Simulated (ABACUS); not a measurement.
**Electronic-structure run, with input and output: Mo (part 2 of 2)**

Continued. System: Mo (Im-3m, 1 atom in the cell). Method: Kohn-Sham DFT of a periodic cell, revPBE, GBRV ultrasoft 1.5 PBE, no spin polarisation (ABACUS 3.10.1); cutoff 544.23 eV, 10×10×10 k-mesh, fermi-dirac of 0.05 eV. The structure derives from a Materials Project entry.

Geometry of the input (Å; fractional positions):
```
1.5838  1.5838  1.5838
-1.5838  1.5838  1.5838
-1.5838  -1.5838  1.5838
Mo 0.0000  0.0000  0.0000
```

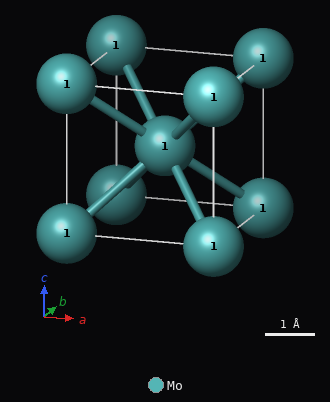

Fig. 1: The structure (ball-and-stick view of the cell 2 times as large as that of the calculation, set on its symmetry axes, seen slightly off an axis; atoms are numbered from 1 in the order of the input).

Output, continued
```
----------------------------------------------------------
     Energy           Rydberg                 eV
----------------------------------------------------------
 E_KohnSham     -139.3490726031      -1895.9413984181
 E_Harris       -140.6354403617      -1913.4433296585
 E_Fermi        1.5835289993         21.5450173385
----------------------------------------------------------

 PW ALGORITHM --------------- ION=   1  ELEC=   2--------------------------------

 Density error is 0.00282206744205
                          Error Threshold = 0.000277275646111
----------------------------------------------------------
     Energy           Rydberg                 eV
----------------------------------------------------------
 E_KohnSham     -139.3583364431      -1896.0674394278
 E_Harris       -139.0496352076      -1891.8673436452
 E_Fermi        1.5439969175         21.0071557720
----------------------------------------------------------

 PW ALGORITHM --------------- ION=   1  ELEC=   3--------------------------------

 Density error is 0.000117347302402
                          Error Threshold = 2.01576245861e-05
----------------------------------------------------------
     Energy           Rydberg                 eV
----------------------------------------------------------
 E_KohnSham     -139.3589025611      -1896.0751418579
 E_Harris       -139.3830087538      -1896.4031234361
 E_Fermi        1.5529680266         21.1292139737
----------------------------------------------------------

 PW ALGORITHM --------------- ION=   1  ELEC=   4--------------------------------

 Density error is 1.82425578087e-07
                          Error Threshold = 8.3819501716e-07
----------------------------------------------------------
     Energy           Rydberg                 eV
----------------------------------------------------------
 E_KohnSham     -139.3589088718      -1896.0752277187
 E_Harris       -139.3596128481      -1896.0848058081
 E_Fermi        1.5523037460         21.1201759723
----------------------------------------------------------

 PW ALGORITHM --------------- ION=   1  ELEC=   5--------------------------------

 Density error is 3.83148461532e-08
                          Error Threshold = 1.30303984348e-09
----------------------------------------------------------
     Energy           Rydberg                 eV
----------------------------------------------------------
 E_KohnSham     -139.3589091371      -1896.0752313285
 E_Harris       -139.3597945856      -1896.0872784731
 E_Fermi        1.5522882589         21.1199652599
----------------------------------------------------------

 PW ALGORITHM --------------- ION=   1  ELEC=   6--------------------------------

 Density error is 4.38238992057e-09
                          Error Threshold = 2.73677472523e-10
----------------------------------------------------------
     Energy           Rydberg                 eV
----------------------------------------------------------
 E_KohnSham     -139.3589091438      -1896.0752314200
 E_KS(sigma->0) -139.3585717551      -1896.0706410106
 E_Harris       -139.3584843225      -1896.0694514294
 E_band         -4.1251619762        -56.1257080486
 E_one_elec     -18.8008571428       -255.7987844267
 E_Hartree      17.9780006000        244.6032468073
 E_xc           -19.3743267120       -263.6012381969
 E_Ewald        -119.1610511114      -1621.2692747849
 E_entropy(-TS) -0.0006747775        -0.0091808189
 E_descf        0.0000000000         0.0000000000
 E_exx          0.0000000000         0.0000000000
 E_Fermi        1.5522574400         21.1195459468
----------------------------------------------------------

 charge density convergence is achieved
 final etot is -1896.0752314 eV
 EFERMI = 21.119545947 eV
The vacuum level is 18.910212948 eV

 STATE ENERGY(eV) AND OCCUPATIONS    NSPIN == 1
 1/12 kpoint (Cartesian) = 0.0000 0.0000 0.0000 (459 pws)
       1       -40.3100     0.00200000
       2       -13.6015     0.00200000
       3       -13.6015     0.00200000
       4       -13.6015     0.00200000
       5        13.8460     0.00200000
       6        19.6967     0.00200000
       7        19.6967     0.00200000
       8        19.6967     0.00200000
       9        22.6583    8.62487e-17
      10        22.6583    8.62487e-17
      11        35.7531        0.00000
      12        35.7531        0.00000
      13        35.7531        0.00000
      14        47.0355        0.00000
      15        47.0355        0.00000
      16        50.3770        0.00000
      17        50.3770        0.00000

 2/12 kpoint (Cartesian) = 0.0000 0.10000 0.10000 (447 pws)
       1       -40.2869      0.0240000
       2       -13.7358      0.0240000
       3       -13.6432      0.0240000
       4       -13.6024      0.0240000
       5        14.2696      0.0240000
       6        19.4623      0.0240000
       7        19.6467      0.0240000
       8        20.0990      0.0240000
       9        22.3499    4.93715e-13
      10        22.6676    8.58796e-16
      11        36.0386        0.00000
      12        36.4690        0.00000
      13        36.5074        0.00000
      14        44.5666        0.00000
      15        45.9686        0.00000
      16        49.7303        0.00000
      17        50.3054        0.00000

 3/12 kpoint (Cartesian) = 0.0000 0.20000 0.20000 (459 pws)
       1       -40.2262      0.0240000
       2       -14.0787      0.0240000
       3       -13.7509      0.0240000
       4       -13.6050      0.0240000
       5        15.3093      0.0240000
       6        18.9043      0.0240000
       7        19.4499      0.0240000
       8        21.2499     0.00164751
       9        22.0683    1.37841e-10
      10        22.7369    2.14663e-16
      11        36.1665        0.00000
      12        37.3717        0.00000
      13        38.4407        0.00000
      14        42.7647        0.00000
      15        44.5831        0.00000
      16        46.8268        0.00000
      17        49.4294        0.00000

 4/12 kpoint (Cartesian) = 0.0000 0.30000 0.30000 (456 pws)
       1       -40.1502      0.0240000
       2       -14.4864      0.0240000
       3       -13.8813      0.0240000
       4       -13.6082      0.0240000
       5        16.0545      0.0240000
       6        18.3002      0.0240000
       7        19.8486      0.0240000
       8        22.3122    1.04997e-12
       9        22.9209    5.41457e-18
      10        22.9574    2.61046e-18
      11        34.9500        0.00000
      12        35.9486        0.00000
      13        41.2728        0.00000
      14        42.8677        0.00000
      15        43.9797        0.00000
      16        45.4749        0.00000
      17        46.4349        0.00000

 5/12 kpoint (Cartesian) = 0.0000 0.40000 0.40000 (458 pws)
       1       -40.0879      0.0240000
       2       -14.8049      0.0240000
       3       -13.9848      0.0240000
       4       -13.6109      0.0240000
       5        15.9499      0.0240000
       6        17.8636      0.0240000
       7        21.4031    8.24235e-05
       8        22.6984    4.63596e-16
       9        23.1675    3.90537e-20
      10        24.7592    5.83879e-34
      11        33.4985        0.00000
      12        33.5767        0.00000
      13        39.5364        0.00000
      14        43.8914        0.00000
      15        44.3750        0.00000
      16        47.0770        0.00000
      17        47.2397        0.00000

 6/12 kpoint (Cartesian) = 0.0000 0.50000 0.50000 (444 pws)
       1       -40.0639      0.0120000
       2       -14.9240      0.0120000
       3       -14.0238      0.0120000
       4       -13.6119      0.0120000
       5        15.8074      0.0120000
       6        17.7068      0.0120000
       7        22.5573    3.90292e-15
       8        22.6774    3.52825e-16
       9        23.2916    1.63207e-21
      10        25.6400    6.53717e-42
      11        32.3925        0.00000
      12        32.9094        0.00000
      13        38.1295        0.00000
      14        42.9590        0.00000
      15        46.1441        0.00000
      16        47.7064        0.00000
      17        51.2809        0.00000

[... levels at 6 further k points ...]

------------------------------------------------------------------------------------------
 TOTAL-FORCE (eV/Angstrom)
------------------------------------------------------------------------------------------
                       Mo1         0.0000000000         0.0000000000         0.0000000000
------------------------------------------------------------------------------------------

----------------------------------------------------------------
 TOTAL-STRESS (KBAR)
----------------------------------------------------------------
        -0.5757339940         0.0000000000         0.0000000000
         0.0000000000        -0.5757339940        -0.0000000000
         0.0000000000        -0.0000000000        -0.5757339940
----------------------------------------------------------------
 TOTAL-PRESSURE: -0.575734 KBAR

 --------------------------------------------
 !FINAL_ETOT_IS -1896.0752314199828561 eV
 --------------------------------------------
```

Standard output
```
ABACUS v3.10.1

               Atomic-orbital Based Ab-initio Computation at UStc

d2933c7 ( +0800)

 dft_functional readin is: revpbe
 dft_functional in pseudopot file is: PBE
 Please make sure this is what you need

%%%%%%%%%%%%%%%%%%%%%%%%%%%%%%%%%%%%%%%%%%%%%%%%%%%%%%%%%%%%%%%%%%%%%%%%%%%%%%%%%%%%%%%%%%%%%%%%%%%%%%%%%
 Warning: the number of valence electrons in pseudopotential > 6 for Mo: [Kr] 4d5 5s1
 Pseudopotentials with additional electrons can yield (more) accurate outcomes, but may be less efficient.
 If you're confident that your chosen pseudopotential is appropriate, you can safely ignore this warning.
%%%%%%%%%%%%%%%%%%%%%%%%%%%%%%%%%%%%%%%%%%%%%%%%%%%%%%%%%%%%%%%%%%%%%%%%%%%%%%%%%%%%%%%%%%%%%%%%%%%%%%%%%

 UNIFORM GRID DIM        : 24 * 24 * 24
 UNIFORM GRID DIM(BIG)   : 30 * 30 * 30
 UNIFORM GRID DIM(DENSE) : 30 * 30 * 30
 ---------------------------------------------------------
 Self-consistent calculations for electrons
 ---------------------------------------------------------
 SPIN    KPOINTS         PROCESSORS  THREADS
 1       47              4           4
 ---------------------------------------------------------
 Use plane wave basis
 ---------------------------------------------------------
 ELEMENT NATOM       XC
 Mo      1
 ---------------------------------------------------------
 Initial plane wave basis and FFT box
 ---------------------------------------------------------
 -------------------------------------------
 SELF-CONSISTENT :
 -------------------------------------------
 START CHARGE      : atomic
 ITER       ETOT/eV          EDIFF/eV         DRHO
 DA1     -1.89594140e+03   0.00000000e+00   3.8819e-02
 DA2     -1.89606744e+03  -1.26041010e-01   2.8221e-03
 DA3     -1.89607514e+03  -7.70243014e-03   1.1735e-04
 DA4     -1.89607523e+03  -8.58607715e-05   1.8243e-07
 DA5     -1.89607523e+03  -3.60975838e-06   3.8315e-08
 DA6     -1.89607523e+03  -9.15300660e-08   4.3824e-09
----------------------------------------------------------------
 TOTAL-STRESS (KBAR)
----------------------------------------------------------------
        -0.5757339940         0.0000000000         0.0000000000
         0.0000000000        -0.5757339940        -0.0000000000
         0.0000000000        -0.0000000000        -0.5757339940
----------------------------------------------------------------
 TOTAL-PRESSURE: -0.575734 KBAR
```

Hardware: 4 MPI ranks of Intel Xeon 6975P-C (Granite Rapids). The host was shared with other jobs.
